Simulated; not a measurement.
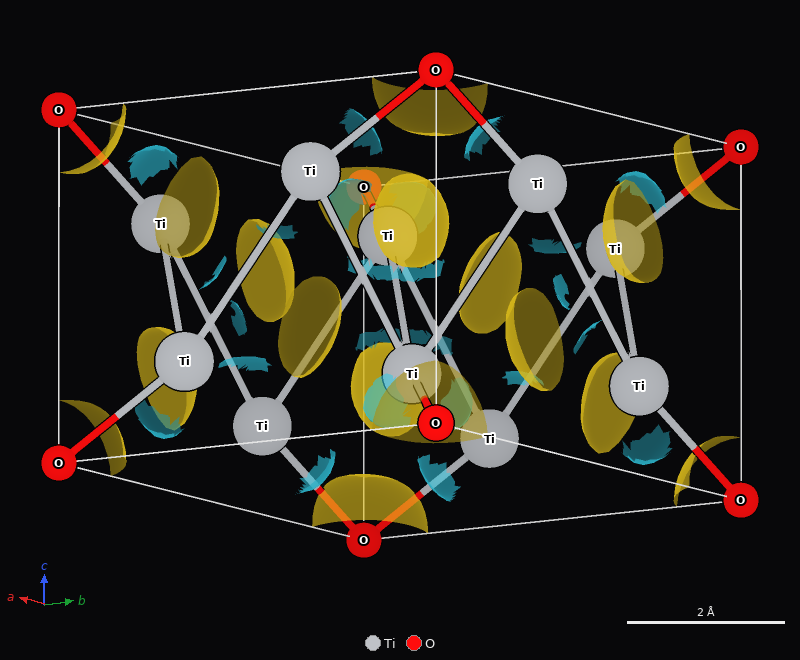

The picture shows: Ti6O. Bonding charge density, ρ(crystal) − Σ ρ(neutral atoms): yellow surfaces at +0.05 and cyan ones at −0.05 e/Å³, in the conventional cell seen at an oblique angle (the regions close to the nuclei are left out). Cores are masked to 1.0 Å (Ti) and 0.6 Å (O).

Space group P-31m; not relaxed (largest force 0.6 eV/Å); the calculation finds a residual pressure of about 5 GPa at this fixed cell. Effective Hubbard U: 4.0 eV on Ti d.

Computed with DFT PBE+U, scalar-relativistic, plane waves, PAW.

In a PAW calculation such maps are meaningful between the atoms, not at the nuclei.

Q: Where does charge go when the atoms form this crystal?

A: O–Ti (2.08 Å): Δρ is −0.006 e/Å³ at the midpoint (close to a masked core, so read it with care).
Ti–Ti (2.92 Å): Δρ is −0.02 e/Å³ at the midpoint.
Over the whole cell, outside the masked cores, the largest gain lies at the edge of the masked core of O, and the largest loss lies at the edge of the masked core of Ti.
The rearranged charge, half the integral of |Δρ|, is about 0.23 e an atom.
Bader charges: Ti +0.25 and O −1.53 e.

Run time: 99 s on 2 threads of Arm Neoverse N1, on a shared host, peak memory 0.57 GiB.
